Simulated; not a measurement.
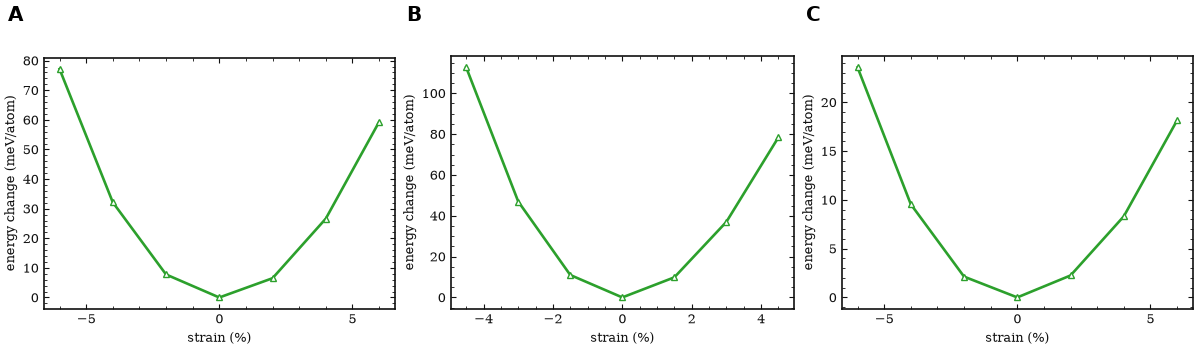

Each panel shows the energy change against strain for one of these solids: AgO, F-43m (No. 216), 15.2 Å³/atom, strain kind isotropic; Ca, I4/mmm (No. 139), 40.3 Å³/atom, strain kind isotropic; V₂H, C2/m (No. 12), 9.3 Å³/atom, strain kind uniaxial c.

Method: energy, stress and cell of a relaxed crystal along a series of strains, atoms and what the cell freedom names relaxed within the symmetry; stress is positive in compression; plane waves with PAW datasets, Γ-centred k mesh; energies extrapolated to zero smearing. Level: PBEsol, no spin polarisation.

> Match the panels to the solids.

A is Ca (energy change from 0.00 meV/atom to 77.16 meV/atom); B is AgO (energy change from 0 meV/atom to 113 meV/atom); C is V₂H (energy change from 0.00 meV/atom to 23.58 meV/atom).

For AgO, limits of the calculation: no spin polarisation, a magnetic state may lie lower.

For V₂H, limits of the calculation: given cell holds a small stress on this mesh.

Wall-clock times: PBEsol single point (15 runs, 2 to 6 atoms), 2.8 to 21 s each; PBEsol cell relaxation (6 runs, 6 atoms), 30 to 50 s each. They ran on one thread (processor not recorded). The times give a sense of scale, and aren't a controlled comparison. The program was a development build.
